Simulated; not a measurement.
# What a change does: geometry relaxation on W

System: W (Fm-3m, 1 atom in the cell).
Method of the first run: Kohn-Sham DFT of a periodic cell, r2SCAN with D4, built-in PAW, no spin polarisation.

The structure derives from an entry of the Crystallography Open Database. Text and figures count atoms from 1; the logs count them from 0 in places.

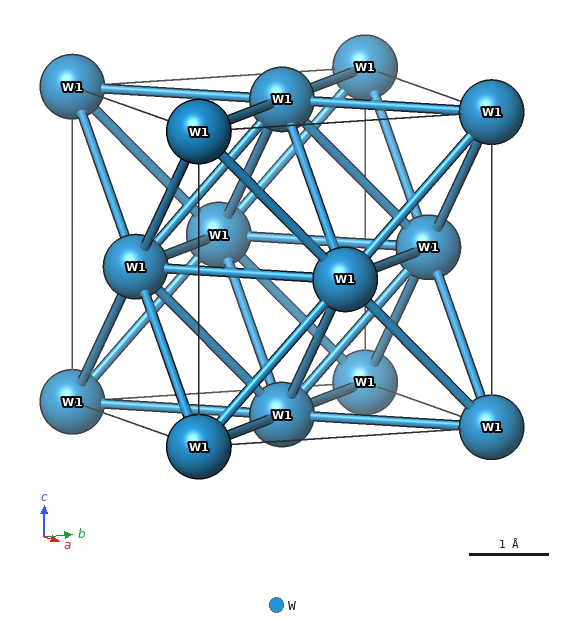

**Figure 1.** The structure as given in the input (ball-and-stick view of the cell 4 times as large as that of the calculation, set on its symmetry axes, seen slightly off an axis; atoms are numbered from 1 in the order of the input). An atom can appear more than once, as a periodic image.

**Input, the first run**
```yaml
crystal:
  lattice:
    - [0.0, 2.03, 2.03]
    - [2.03, 0.0, 2.03]
    - [2.03, 2.03, 0.0]
  atoms:
    - { symbol: W, position: [0.0, 0.0, 0.0] }
hamiltonian:
  xc: r2scan
  pseudopotentials: { kind: paw }
  dispersion: d4
kpoints:
  mp_grid: { grid: [11, 11, 11] }
scf:
  occupations: { method: fermi_dirac, width: 0.05 }
output:
  forces: true
  stress: true
  eigenvalues: true
relax:
  f_tol: 0.01
  max_steps: 40
  cell: { stress_tol: 0.05 }
```

Launched with:
```bash
dft run input.yaml --threads 2 --pin off --max-ram 5632MiB --backend cpu --events-out ev --progress --plain --runs-dir out
```

Hardware: 2 threads of Arm Neoverse V2, 24 GiB of memory available, shared host.

**Output, shortened to warnings, some set-up lines, iterations and results (the first run)**
```
Basis set: ecut = 500 eV, 411 PW (Γ), exchange–correlation on 96×96×96 points (64 copies of the dense FFT grid, shifted against one another)
Symmetry: 48 space group operations
k-points: 56 of 1331
Initial density: superposition of atomic densities (neutral atoms: chi_scale 0, normalization atom), corrected by the library's trained network
[...]
SCF iter   1: F=—  HF=-10396.935508 eV  |F-HF|=—  |Δ(HF+E_count)|=         —  Δρ=6.05e-3  dr2=3.24e-3  dr2_τ=3.89e-2  ethr=1.77e-3  ⟨swp⟩=5.4  Hψ=3741  notcnv=0
SCF iter   2: F=—  HF=-10396.945325 eV  |F-HF|=—  |Δ(HF+E_count)|=   9.82e-3  Δρ=2.77e-3  dr2=3.29e-4  dr2_τ=8.93e-5  ethr=2.31e-5  ⟨swp⟩=2.2  Hψ=1488  notcnv=0  defer=2
SCF iter   3: F=—  HF=-10396.945681 eV  |F-HF|=—  |Δ(HF+E_count)|=   3.56e-4  Δρ=1.05e-3  dr2=4.88e-5  dr2_τ=1.33e-5  ethr=2.35e-6  ⟨swp⟩=2.4  Hψ=780  notcnv=0  defer=2
SCF iter   4: F=—  HF=-10396.945730 eV  |F-HF|=—  |Δ(HF+E_count)|=   4.91e-5  Δρ=4.55e-5  dr2=1.80e-7  dr2_τ=2.41e-8  ethr=3.49e-7  ⟨swp⟩=2.6  Hψ=918  notcnv=0  defer=2
SCF iter   5: F=-10396.945731 eV  HF=-10396.945731 eV  |F-HF|=2.52e-9  |Δ(HF+E_count)|=   1.05e-7  Δρ=6.15e-6  dr2=1.72e-9  dr2_τ=1.98e-9  ethr=1.29e-9  ⟨swp⟩=2.2  Hψ=960  …
[... 34 lines ...]
SCF iter   3: F=—  HF=-10396.968695 eV  |F-HF|=—  |Δ(HF+E_count)|=   6.53e-8  Δρ=3.32e-6  dr2=1.28e-9  dr2_τ=1.88e-10  ethr=4.83e-10  ⟨swp⟩=2.0  Hψ=956  notcnv=0
SCF iter   4: F=—  HF=-10396.968695 eV  |F-HF|=—  |Δ(HF+E_count)|=  3.27e-11  Δρ=1.63e-6  dr2=1.51e-10  dr2_τ=3.78e-11  ethr=9.11e-12  ⟨swp⟩=3.0  Hψ=1007  notcnv=0
SCF iter   5: F=-10396.968695 eV  HF=-10396.968695 eV  |F-HF|=3.64e-12  |Δ(HF+E_count)|=  1.02e-10  Δρ=2.22e-7  dr2=4.31e-12  dr2_τ=3.87e-12  ethr=1.00e-12  ⟨swp⟩=4.0  …
SCF 6 converged in 5 iterations: F = -10396.968695 eV  dr2 = 4.31e-12
relax step   6: F+E_penalty+E_count = -10396.96869495 eV  Δ(F+E_penalty+E_count) = +3.174e-4 eV  max|allowed force component| = 0.000e0 eV/Å  Δτ_max = 0.0000 Å  P = -0.018 …
basis re-selected at this cell: Δ(F+E_penalty+E_count) = +3.174e-4 eV, ΔP = -0.014 GPa vs the last step (what re-selecting the basis moved, of the pressure what is left beyond the Pulay correction that the steps carried, after the strain that the cell walked since its last selection, with what the …
SCF converged after 5 iterations
Free energy (F): -10396.968695 eV
Harris-Foulkes:  -10396.968695 eV  (|F-HF|=3.64e-12)
Internal energy: -10396.960592 eV  (E = F + TS)
E sigma→0 (E₀):  -10396.964644 eV
Entropy (-TS):   -0.008103 eV (-8.103 meV/atom)
Fermi energy:    21.637518 eV
--- Per-component energies (eV) ---
  E_band       = -99.663787
  E_kinetic    = 450.592527
  E_local      = -611.320154  (includes V_loc(G=0)·N_el)
  E_nonlocal   = 1.568518
  E_hartree    = 219.445822
  E_xc         = -248.798821
  E_vxc        = -259.670516  (∫ρ·V_xc dr)
  E_paw        = -8593.197886  (= ΣΔE_a)
  E_vpaw       = -133.198824  (= ΣTr[D̂ρ^β])
  E_aug_tail   = -0.000046  (compensation charges beyond the density's cutoff)
  E_vtau       = 13.473021  (kinetic-family band-sum trace: ∫τ·v_τ [+ j·A + Jᵃ·Aᵃ] dr)
  E_ewald      = -1614.446270
  E_disp       = -0.216334  (pairwise vdW)
  E_core_change = -0.587949  (= ΣΔE_core)
  E_smearing   = -0.008103  (= −TS)
  E_closure    = -0.000000  (closes the sum)
  Σ components = -10396.968695   (vs F -10396.968695, Δ=0.00e0)
--- Forces (eV/Å), atoms counted from 1 ---
  atom   1  W     -0.00000000     0.00000000     0.00000000
  max |Σ_I F_I| component: 2.47e-32 eV/Å
--- Stress (GPa, compression-positive) ---
       -0.017690      -0.000000      -0.000000
       -0.000000      -0.017690      -0.000000
       -0.000000      -0.000000      -0.017690
  P = ⅓ Tr σ = -0.0177 GPa (-0.177 kbar)
--- Relaxed structure (5 steps of the walk, 4 accepted, 1 SCFs on fresh bases) ---
  F+E_penalty+E_count = -10396.96869495 eV   max|allowed force component| = 0.000e0 eV/Å   (the final SCF, on the basis selected at the relaxed cell)
  cell:  # Å, volume = 16.0909 Å³
    - [-4.458450528783642e-35, 2.0037824078482624, 2.0037824078482624]
    - [2.0037824078482624, -2.643224242064588e-34, 2.0037824078482624]
    - [2.0037824078482624, 2.0037824078482624, 2.2292252643918218e-35]
  atoms:
    - { symbol: W, position: [0.0, 0.0, 0.0] }
```

For the second run the input was changed thus:
```diff
-  dispersion: d4
+  dispersion: rvv10
```

Predict how the results change.

The total energies belong to different models, so their difference says nothing on which is more stable or more accurate. The volume per atom goes from 16.09 to 16.06 Å³. The number of SCF iterations is the same.

**Output, shortened to warnings, some set-up lines, iterations and results (the second run)**
```
Basis set: ecut = 500 eV, 411 PW (Γ), exchange–correlation on 96×96×96 points (64 copies of the dense FFT grid, shifted against one another)
Symmetry: 48 space group operations
k-points: 56 of 1331
Initial density: superposition of atomic densities (neutral atoms: chi_scale 0, normalization atom), corrected by the library's trained network
[...]
SCF iter   1: F=—  HF=-10393.938321 eV  |F-HF|=—  |Δ(HF+E_count)|=         —  Δρ=5.37e-3  dr2=2.08e-3  dr2_τ=3.73e-2  ethr=1.77e-3  ⟨swp⟩=5.4  Hψ=3726  notcnv=0
SCF iter   2: F=—  HF=-10393.948650 eV  |F-HF|=—  |Δ(HF+E_count)|=   1.03e-2  Δρ=2.70e-3  dr2=3.10e-4  dr2_τ=7.42e-5  ethr=1.48e-5  ⟨swp⟩=2.2  Hψ=1487  notcnv=0  defer=2
SCF iter   3: F=—  HF=-10393.948983 eV  |F-HF|=—  |Δ(HF+E_count)|=   3.33e-4  Δρ=9.08e-4  dr2=3.64e-5  dr2_τ=1.15e-5  ethr=2.22e-6  ⟨swp⟩=2.4  Hψ=781  notcnv=0  defer=2
SCF iter   4: F=—  HF=-10393.949016 eV  |F-HF|=—  |Δ(HF+E_count)|=   3.27e-5  Δρ=3.43e-5  dr2=7.40e-8  dr2_τ=3.08e-8  ethr=2.60e-7  ⟨swp⟩=2.7  Hψ=928  notcnv=0  defer=2
SCF iter   5: F=-10393.949016 eV  HF=-10393.949016 eV  |F-HF|=4.91e-9  |Δ(HF+E_count)|=   6.33e-8  Δρ=8.45e-6  dr2=3.62e-9  dr2_τ=5.41e-10  ethr=5.29e-10  ⟨swp⟩=2.2  Hψ=994  …
[... 34 lines ...]
SCF iter   3: F=—  HF=-10393.973958 eV  |F-HF|=—  |Δ(HF+E_count)|=   2.17e-7  Δρ=3.15e-6  dr2=1.06e-9  dr2_τ=1.49e-10  ethr=5.45e-10  ⟨swp⟩=2.2  Hψ=960  notcnv=0
SCF iter   4: F=—  HF=-10393.973958 eV  |F-HF|=—  |Δ(HF+E_count)|=  6.37e-11  Δρ=1.61e-6  dr2=1.49e-10  dr2_τ=4.61e-11  ethr=7.55e-12  ⟨swp⟩=2.9  Hψ=1006  notcnv=0
SCF iter   5: F=-10393.973958 eV  HF=-10393.973958 eV  |F-HF|=1.82e-12  |Δ(HF+E_count)|=  1.00e-10  Δρ=3.84e-7  dr2=9.34e-12  dr2_τ=6.52e-12  ethr=1.00e-12  ⟨swp⟩=4.1  …
SCF 6 converged in 5 iterations: F = -10393.973958 eV  dr2 = 9.34e-12
relax step   6: F+E_penalty+E_count = -10393.97395778 eV  Δ(F+E_penalty+E_count) = +3.373e-4 eV  max|allowed force component| = 0.000e0 eV/Å  Δτ_max = 0.0000 Å  P = -0.019 …
basis re-selected at this cell: Δ(F+E_penalty+E_count) = +3.373e-4 eV, ΔP = -0.015 GPa vs the last step (what re-selecting the basis moved, of the pressure what is left beyond the Pulay correction that the steps carried, after the strain that the cell walked since its last selection, with what the …
SCF converged after 5 iterations
Free energy (F): -10393.973958 eV
Harris-Foulkes:  -10393.973958 eV  (|F-HF|=1.82e-12)
Internal energy: -10393.965877 eV  (E = F + TS)
E sigma→0 (E₀):  -10393.969917 eV
Entropy (-TS):   -0.008081 eV (-8.081 meV/atom)
Fermi energy:    21.658894 eV
--- Per-component energies (eV) ---
  E_band       = -99.238076
  E_kinetic    = 450.517940
  E_local      = -609.841024  (includes V_loc(G=0)·N_el)
  E_nonlocal   = 1.511172
  E_hartree    = 218.932849
  E_xc         = -246.029575
  E_vxc        = -259.613995  (∫ρ·V_xc dr)
  E_paw        = -8593.152711  (= ΣΔE_a)
  E_vpaw       = -133.150044  (= ΣTr[D̂ρ^β])
  E_aug_tail   = -0.000029  (compensation charges beyond the density's cutoff)
  E_vtau       = 13.472150  (kinetic-family band-sum trace: ∫τ·v_τ [+ j·A + Jᵃ·Aᵃ] dr)
  E_ewald      = -1615.316551
  E_core_change = -0.587949  (= ΣΔE_core)
  E_smearing   = -0.008081  (= −TS)
  E_closure    = 0.000000  (closes the sum)
  Σ components = -10393.973958   (vs F -10393.973958, Δ=0.00e0)
--- Forces (eV/Å), atoms counted from 1 ---
  atom   1  W      0.00000000    -0.00000000     0.00000000
  max |Σ_I F_I| component: 8.22e-33 eV/Å
--- Stress (GPa, compression-positive) ---
       -0.018780      -0.000000      -0.000000
       -0.000000      -0.018780      -0.000000
       -0.000000      -0.000000      -0.018780
  P = ⅓ Tr σ = -0.0188 GPa (-0.188 kbar)
--- Relaxed structure (5 steps of the walk, 4 accepted, 1 SCFs on fresh bases) ---
  F+E_penalty+E_count = -10393.97395778 eV   max|allowed force component| = 0.000e0 eV/Å   (the final SCF, on the basis selected at the relaxed cell)
  cell:  # Å, volume = 16.0650 Å³
    - [-1.847072361924651e-34, 2.0027028327674543, 2.0027028327674543]
    - [2.0027028327674543, -2.2929174148030154e-34, 2.0027028327674543]
    - [2.0027028327674543, 2.0027028327674543, -7.006136545231436e-35]
  atoms:
    - { symbol: W, position: [0.0, 0.0, 0.0] }
```

**The two runs side by side**

```csv
quantity,the first run,the second run
outcome,converged,converged
free energy per atom (eV),−10396.9687,−10393.9740
"energy per atom, smearing taken to zero (eV)",−10396.9646,−10393.9699
gap on the mesh (eV),0.00,0.00
pressure (GPa),−0.02,−0.02
volume per atom (Å³),16.09,16.06
largest force (eV/Å),0.000,0.000
SCF iterations,32,32
irreducible k-points,56,56
wall time (shared host),6.7 s,8.2 s
```

For both runs: Spin–orbit coupling is left out, which matters for W.
